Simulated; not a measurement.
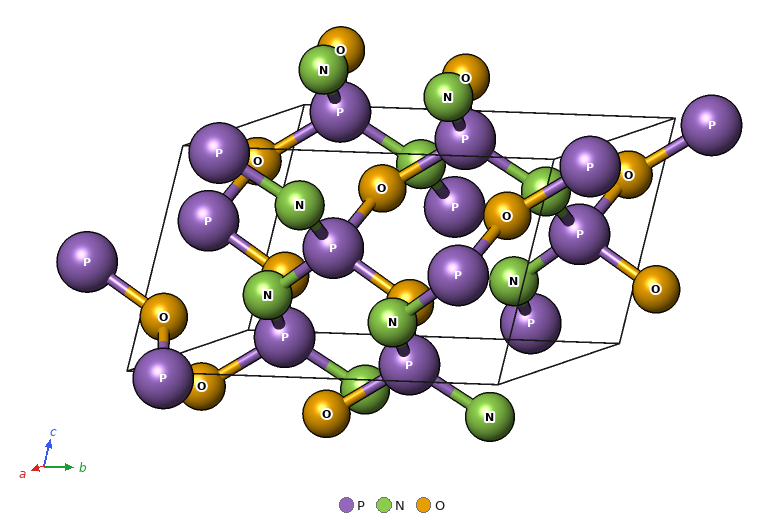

An orthographic ball-and-stick view of the structure, slightly off an axis. The lines enclose the conventional unit cell; boundary atoms appear with their images. Outside the box, the atoms bonded to those within are drawn.

PNO, space group Cc (No. 9), a = 6.280 Å, b = 6.297 Å, c = 4.426 Å, α = 90.00°, β = 130.81°, γ = 90.00°. Provenance: a structure listed in the Materials Project. The cell was then strained or its atoms displaced on purpose. It was run through an electronic-structure code as a DFT input.

This one geometry was computed with an electronic-structure code (DFT, plane waves, PAW) at three levels of theory: PBE, HSE06 and r2SCAN. It was relaxed with r2SCAN and then strained.

> Which level gives the highest pressure at this volume, and what does that say about its equilibrium volume?

Highest: PBE (16.5 GPa), which points to the largest equilibrium volume. Lowest, with the smallest volume: HSE06 (9.1 GPa). Levels within 0.5 GPa of each other can't be told apart.

> How does the band gap change with the level of theory?

PBE: a gap of 5.08 eV, indirect; r2SCAN: a gap of 5.67 eV, indirect; HSE06: a gap of 6.60 eV, indirect.

> Collect the results in a table.

| level | cutoff (eV) | k-mesh of the run's cell | gap (eV) | pressure (GPa) |
| --- | --- | --- | --- | --- |
| PBE | 420 | 6×6×8 | 5.08 | 16.5 |
| HSE06 | 420 | 4×4×4 | 6.60 | 9.1 |
| r2SCAN | 500 | 6×6×8 | 5.67 | 9.8 |

Gaps are taken on the k-mesh or band path of each run.

Wall times with 6 atoms in the input: PBE single point, 6.3 s; r2SCAN single point, 12 s; HSE06 single point, 42 s. They ran on 4 threads of Arm Neoverse V1. Launch command: `dft run input.yaml --threads 4 --pin off --max-ram 4608MiB --backend cpu --events-out ev --progress --plain --runs-dir out`. The times give a sense of scale, and aren't a controlled comparison. The hosts were shared, and the program was a development build.
